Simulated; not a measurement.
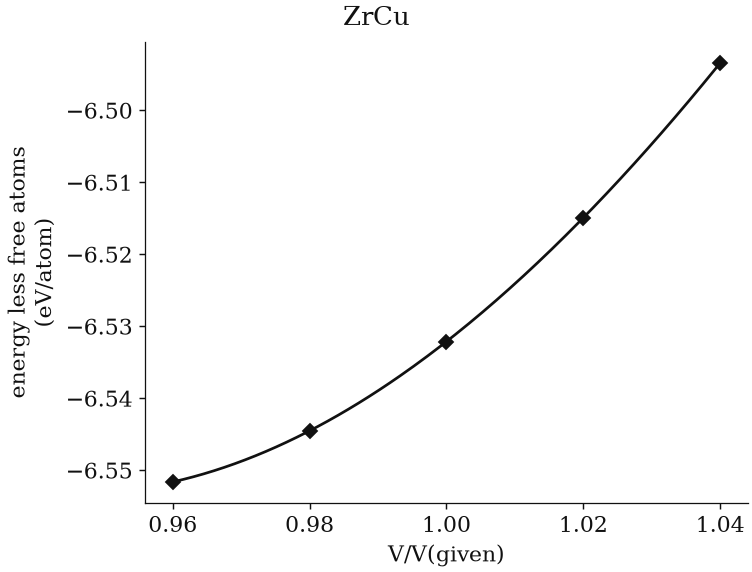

The picture above shows the energy less free atoms against V/V(given) for ZrCu, space group Pm-3m (No. 221).

Structure:
```cif
data_structure
_symmetry_space_group_name_H-M 'P 1'
_symmetry_Int_Tables_number 1
_cell_length_a 3.2527
_cell_length_b 3.2527
_cell_length_c 3.2527
_cell_angle_alpha 90.000
_cell_angle_beta 90.000
_cell_angle_gamma 90.000
_cell_volume 34.41
loop_
_atom_site_label
_atom_site_type_symbol
_atom_site_fract_x
_atom_site_fract_y
_atom_site_fract_z
_atom_site_occupancy
Zr1 Zr 0.50000 0.50000 0.50000 1
Cu1 Cu 0.00000 0.00000 0.00000 1
```

How it was computed, with an electronic-structure code: periodic Kohn-Sham DFT of a crystal at fixed atoms, scaled to the stated factor times the given cell; pressure positive in compression, energy less spherical unpolarised free atoms. Level: LDA.

method all-electron LAPW; relativity scalar; k mesh 13×13×13; occupations Fermi–Dirac; smearing width 0.08 eV; basis error target 0.5 (meV/atom); nucleus Gaussian.

V(given) is 17.21 Å³/atom.

From this curve and the settings, what does the calculation give for the pressure at the same points?

The pressure falls from −1.984 GPa at V/V(given) 0.96 to −10.904 GPa at 1.04.

```csv
V/V(given),pressure (GPa)
0.96,-1.984
0.98,-4.593
1.00,-6.933
1.02,-9.028
1.04,-10.904
```

Caveats: the volumes run don't bracket the minimum of the energy, so any equilibrium value is extrapolated.

Time and hardware: 5 timed runs behind this (inputs of 2 atoms) took 31 to 39 s of wall time each (median 32 s), on one thread (processor not recorded). The program was a development build.
